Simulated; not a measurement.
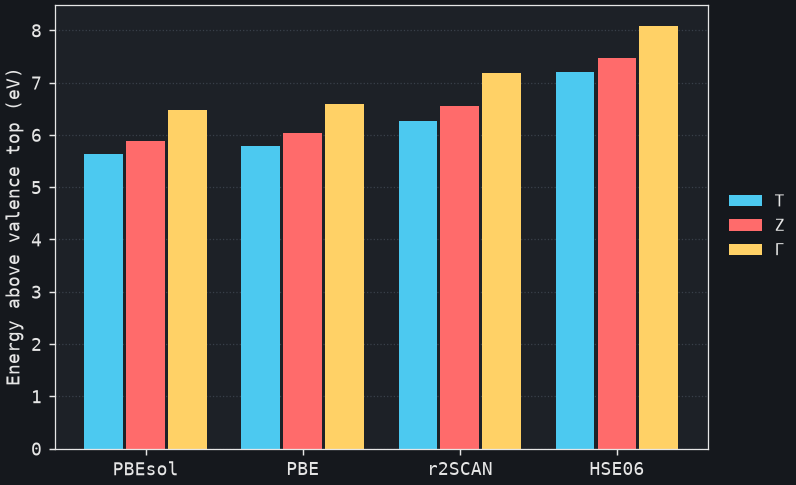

Lowest conduction level at each named k point, counted from the valence-band top at Γ, by several methods on one cell of BN, space group Pnma (No. 62), 8 atoms in the cell; a = 4.88 Å, b = 2.59 Å, c = 4.29 Å, α = 90.00°, β = 90.00°, γ = 90.00°. All runs are without spin-orbit coupling and carry no moments. In reduced coordinates of the cell that was run, T is (0.5, 0, 0.5) and Z is (0.5, 0, 0). In some of the methods the smallest gap lies off these points.

> How do the methods rank at T?

From low to high: PBEsol 5.64, PBE 5.78, r2SCAN 6.27, HSE06 7.21 eV.

> Do the methods agree on which of these conduction levels is lowest?

Yes: all put it at T.

| method | program | T (eV) | Z (eV) | Γ (eV) |
| --- | --- | --- | --- | --- |
| PBEsol | LAPW | 5.64 | 5.89 | 6.47 |
| PBE | LAPW | 5.78 | 6.03 | 6.59 |
| r2SCAN | LAPW | 6.27 | 6.56 | 7.19 |
| HSE06 | unnamed code | 7.21 | 7.48 | 8.09 |

Settings. PBEsol: all-electron LAPW, 6×10×6 k mesh, Fermi-Dirac smearing of 0.05 eV. PBE: all-electron LAPW, 6×10×6 k mesh, Fermi-Dirac smearing of 0.05 eV. r2SCAN: all-electron LAPW, 6×10×6 k mesh, Fermi-Dirac smearing of 0.05 eV. HSE06: built-in PAW, 4×8×4 k mesh, 420 eV cutoff, Fermi-Dirac smearing of 0.05 eV.

These are four of the 6 methods that were run on this cell. The runs come from different bases and meshes, which adds differences of its own. The usual form of BN is layered hexagonal. LDA, GGA and most meta-GGA functionals understate gaps. HSE06: the PAW data sets were made with another functional. Over all k points computed the smallest gap is 5.53 eV in PBEsol, 5.67 eV in PBE and 6.18 eV in r2SCAN, from the valence top at Γ to the conduction bottom at a point off the named ones.

Wall times with 8 atoms in the input: HSE06 band structure, 60 s on one NVIDIA H100 GPU, with 2 threads; PBE band structure, 91 s on 4 threads; PBEsol band structure, 93 s on 4 threads; r2SCAN band structure, 1.7 min on 4 threads. They ran on 2 to 4 threads of AMD EPYC 7R13 (Zen 3) or Intel Xeon at 2.5 GHz (Skylake/Cascade Lake), plus one NVIDIA H100 GPU for one of the runs. This isn't a like-for-like benchmark. The hosts were shared, and the program was a development build.
